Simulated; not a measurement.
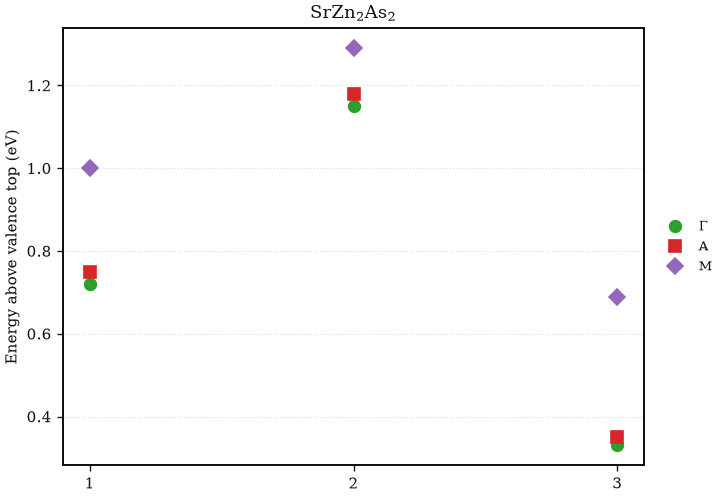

Lowest conduction level at each named k point, counted from the valence-band top at Γ, by several methods on one cell of SrZn₂As₂, space group P-3m1 (No. 164), 5 atoms in the cell, relaxed with r2SCAN; a = 4.216 Å, c = 7.267 Å (hexagonal axes). All runs are without spin-orbit coupling and carry no moments. The names follow the standardised cell of this lattice; in reduced coordinates of the cell that was run, A is (0, 0, 0.5) and M is (0.5, 0, 0).

**Which column is which method? They are r2SCAN, PBE and HSE06.**

1 is r2SCAN; 2 is HSE06; 3 is PBE.

| method | program | Γ (eV) | A (eV) | M (eV) |
| --- | --- | --- | --- | --- |
| PBE | unnamed code | 0.33 | 0.35 | 0.69 |
| r2SCAN | unnamed code | 0.72 | 0.75 | 1.00 |
| HSE06 | unnamed code | 1.15 | 1.18 | 1.29 |

**Does HSE06 shift these levels rigidly from PBE?**

The shifts are +0.82 eV at Γ, +0.83 eV at A and +0.60 eV at M, and at points that aren't plotted +0.62 eV (L), +0.64 eV (K) and +0.70 eV (H): over the named points that both runs hold, a spread of 0.23 eV on a mean of 0.70 eV, so one shift describes them only roughly.

Settings. PBE: built-in PAW set, 12×12×4 k mesh, 420 eV cutoff, Fermi-Dirac smearing of 0.02 eV. r2SCAN: built-in PAW set, 12×12×4 k mesh, 500 eV cutoff, fixed occupations. HSE06: built-in PAW set, 6×6×2 k mesh, 420 eV cutoff, fixed occupations.

Spin-orbit coupling is left out, which matters for As. The cell comes from a database of computed structures, and whether it is the stable form of this composition wasn't checked. LDA, GGA and most meta-GGA functionals understate gaps. r2SCAN and HSE06: the PAW data sets were made with another functional. HSE06: the k mesh is coarse, so the values aren't converged, least of all with exact exchange. The names follow the standardised cell of this lattice; in reduced coordinates of the cell that was run, L is (0.5, 0, 0.5), K is (0.333, 0.333, 0) and H is (0.333, 0.333, 0.5).

Wall time of the runs with 5 atoms in the input: PBE single point, 7.3 s; r2SCAN single point, 17 s; HSE06 single point, 87 s. They ran on 4 threads of Arm Neoverse V1. Launch command: `dft run input.yaml --threads 4 --pin off --max-ram 4608MiB --backend cpu --events-out ev --progress --plain --runs-dir out`. This isn't a like-for-like benchmark. The hosts were shared with other jobs. The program was a development build.
